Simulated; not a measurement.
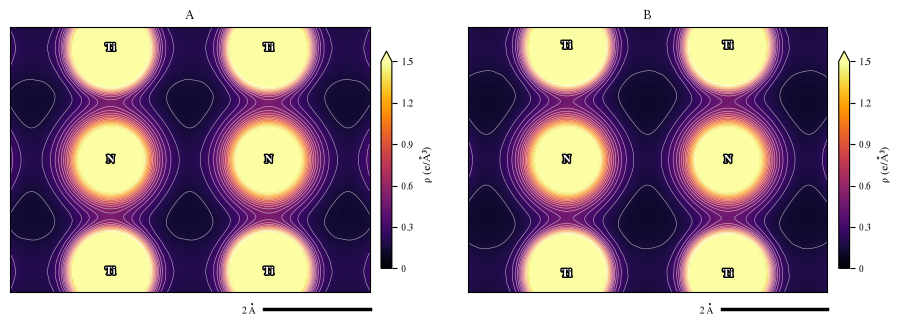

TiN. The valence charge density (pseudo) of two cells that differ in size, on the (011̄) plane of each (indices in the axes of the calculation cell), at one length scale and on one colour scale; one has 9.6 and the other 10.1 Å³ an atom.

The calculation used DFT, PBE, PAW with the program's default frozen-core files, scalar-relativistic.

Which is the denser cell? Describe the effect of the change.

Panel A is the smaller cell, by 6 % in volume. From the larger cell to the smaller, the shortest Ti–N contact goes from 2.16 to 2.12 Å, and the density at its midpoint from 0.46 to 0.51 e/Å³; the pressure goes from −14 to 0.6 GPa.

Of two timed runs behind this, the shorter took 2.9 s of wall time and the longer 19 s, on one thread of Intel Xeon Platinum 8375C (Ice Lake). Shared hosts; development build.
